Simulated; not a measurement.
The calculation's input:

```
crystal:
  lattice:
    - [3.76398, 0.0, 0.0]
    - [0.0, 3.76398, 0.0]
    - [0.0, 0.0, 4.836]
  atoms:
    - { symbol: Sn, position: [0.0, 0.5, 0.2385] }
    - { symbol: Sn, position: [0.5, 0.0, 0.7615] }
    - { symbol: O, position: [0.0, 0.0, 0.0] }
    - { symbol: O, position: [0.5, 0.5, 0.0] }
kpoints:
  mp_grid: { grid: [8, 8, 6] }
scf:
  occupations: { method: fermi_dirac, width: 0.01 }
hamiltonian:
  xc: pbe
  pseudopotentials: { kind: paw }
output:
  forces: true
  stress: true
  eigenvalues: true
  efg: { contact_densities: true }
  write_density: true
  write_potential: true
  elf: true
  volumetric_format: npy
```

Launched as:

```sh
dft run input.yaml --threads 1 --pin off --max-ram 4096MiB --backend cpu --events-out ev --progress --plain --runs-dir out
```

Below, planes, directions and counts refer to the conventional cell (a = 3.76 Å, b = 3.76 Å, c = 4.84 Å, α = 90.00°, β = 90.00°, γ = 90.00°).

Space group P4/nmm; changed on purpose from its base cell (equal xx and yy strain of -1 %, PAW files); not relaxed (largest force 0.6 eV/Å); computed pressure about 6 GPa in this cell.

Level of theory: DFT, PBE, PAW with the program's default frozen-core files, scalar-relativistic.

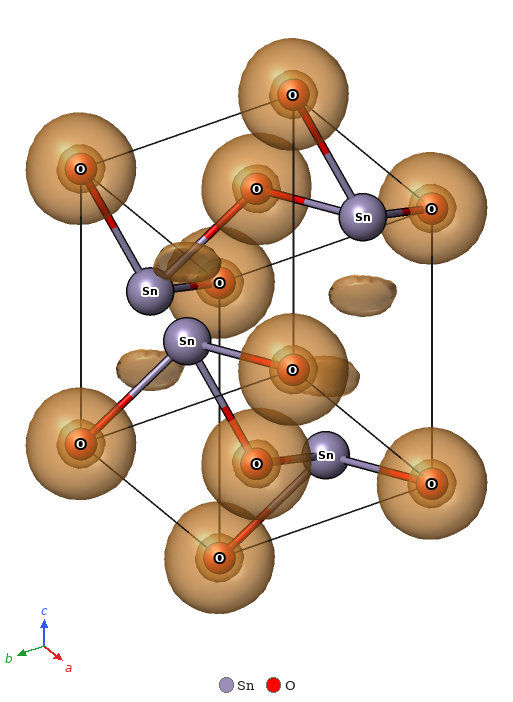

SnO. Isosurface of the electron localisation function at 0.7 (orange), seen at an oblique angle. Core shells and regions of very low density are left out. Sticks mark near contacts.

> Where are the electrons localised?

The surface consists of two lobes on Sn, pointing away from the bonds (lone pairs) and two regions wrapped around O (the valence shell of each), counted in one cell of 4 atoms. Any copies at cell faces, edges or corners count once. Profiles from the grid: Sn–O (2.21 Å): the ELF peaks at about 0.85 in the valence shell of O, 0.6 Å from its nucleus, and is about 0.20 at the midpoint (no localised pair shows between them).

Run time: the run behind this (4 atoms in its input) took 5.7 s (wall time) on one thread of Intel Xeon Platinum 8488C (Sapphire Rapids), with a peak memory of 0.47 GiB. The host was shared, and the program was a development build.
